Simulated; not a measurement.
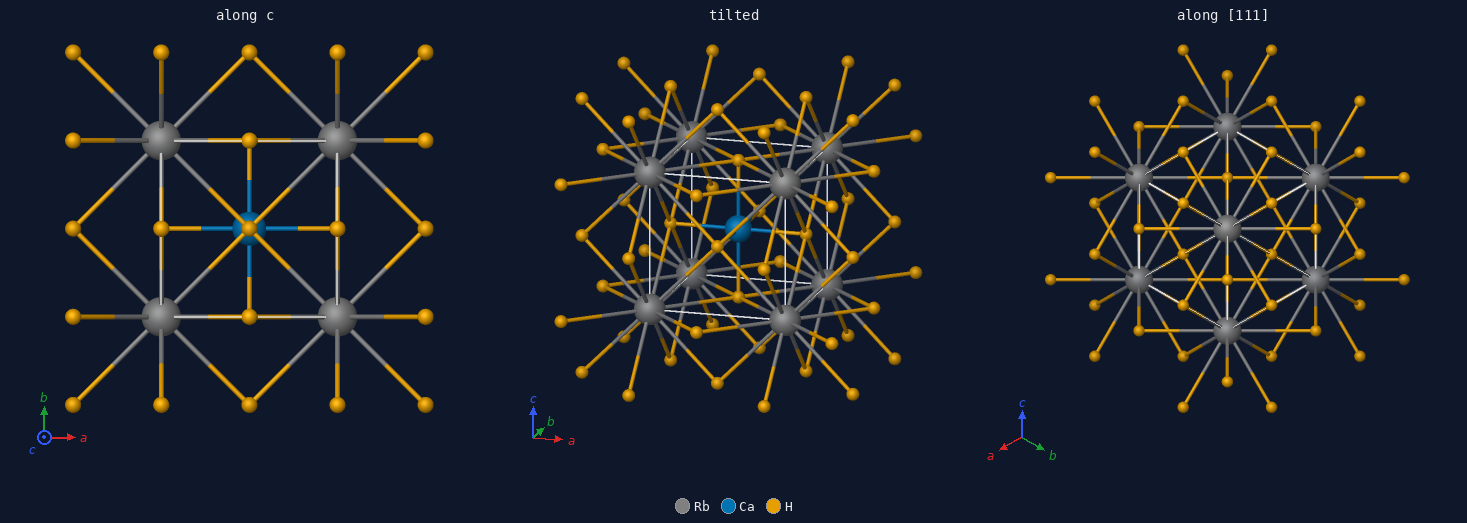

Ball-and-stick representation of a periodic structure, projected along the c axis, slightly off an axis and along [111]. One conventional unit cell is framed, with atoms on its boundary repeated. Some atoms of the next cells are drawn as well.

The composition is RbCaH$_{3}$.

**Which prototype does it follow?**

Cubic perovskite.

**To which atoms is each Rb bonded?**

Each Rb has twelve H in a cuboctahedral arrangement.

**What lies around Ca?**

Six H in an octahedral arrangement.

**Describe the bonded network.**

The bonds build a three-dimensional framework.

It goes back to a structure as deposited in the Crystallography Open Database. A relaxation with the program, DFT PBE, scalar-relativistic, plane waves, PAW gave the geometry drawn.

The PBE cell relaxation behind this (5 atoms in its input) took 6.7 s (wall time) on one thread (processor not recorded). The program was a development build.
